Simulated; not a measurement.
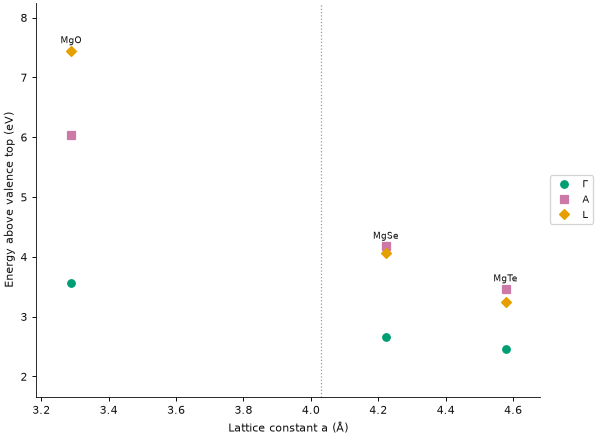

Lowest conduction level at each named k point, counted from the valence-band top at Γ, for four wurtzite crystals against the lattice constant, each in a cell relaxed with r2SCAN. All by the program with PBE, without spin-orbit coupling, no moments; potentials: built-in PAW set.

| compound | a (Å) | k mesh | Γ (eV) | A (eV) | L (eV) |
| --- | --- | --- | --- | --- | --- |
| MgO | 3.288 | 12×12×6 | 3.56 | 6.04 | 7.45 |
| MgSe | 4.223 | 12×12×4 | 2.66 | 4.18 | 4.06 |
| MgTe | 4.578 | 6×6×4 | 2.46 | 3.46 | 3.24 |

**MgS (a = 4.029 Å, dotted line) is left out. Estimate its value at Γ.**

A straight line through the other values at Γ gives 2.89 eV. The run gives 3.47 eV at Γ, 4.95 eV at A and 4.67 eV at L, so the line misses by 0.58 eV: a straight line in the lattice constant doesn't capture this level.

**With the valence top at Γ, which of these have their lowest conduction level there too?**

MgO, MgS, MgSe and MgTe (direct among these points).

LDA, GGA and most meta-GGA functionals understate gaps. Spin-orbit coupling is left out, which matters for Te and Se. The usual form of MgO is rocksalt. The usual form of MgS is rocksalt. The usual form of MgSe is rocksalt.

Wall-clock times with 4 atoms in the input: PBE single point (3 runs), 2.2 to 4.8 s each on 4 threads; PBE band structure, 10 s on 2 threads. They ran on AMD EPYC 7R43 (Zen 3) or Arm Neoverse V1. This isn't a like-for-like benchmark. The hosts were shared with other jobs. The program was a development build.
